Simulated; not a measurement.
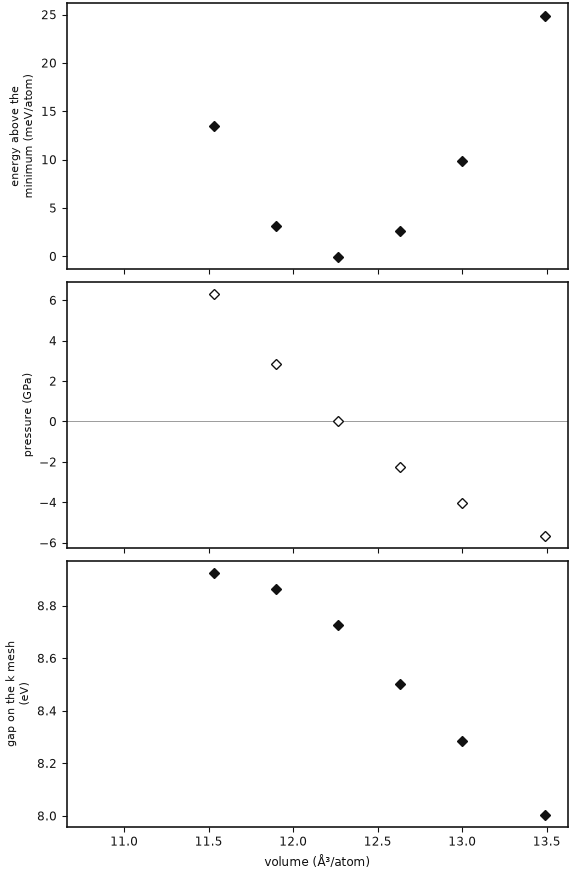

Plotted: energy above the minimum, pressure and gap on the k mesh against volume for CaF₂, space group Pnma (No. 62).

Cell as given: a = 5.927 Å, b = 3.562 Å, c = 6.971 Å, α = 90.00°, β = 90.00°, γ = 90.00°; 12 atoms.

Calculation: third-order Birch-Murnaghan fit to density functional energies at scaled volumes of the given relaxed cell, shape and atoms relaxed at each volume; energies count from the fitted minimum; plane waves with PAW datasets, Γ-centred k mesh. Level: r2SCAN, no spin polarisation.

- wave cutoff: 500 eV
- k mesh: 4×6×4
- occupations: Gaussian
- smearing width: 0.02 eV

The points at volume 10.794 Å³/atom and 11.161 Å³/atom are left out of the plot. What values does the calculation give there?

```csv
volume (Å³/atom),energy above the minimum (meV/atom),pressure (GPa),gap on the k mesh (eV)
10.794,62.0,15.34,9.032
11.161,32.5,10.42,8.988
```

Wall-clock times with 12 atoms in the input, where recorded: r2SCAN fixed-volume relaxation (7 runs), 82 s to 1.7 min each; r2SCAN cell relaxation, 89 s. They ran on 2 threads of Arm Neoverse V2. Each time covers all that its run computed. The hosts were shared with other jobs. The program was a development build.
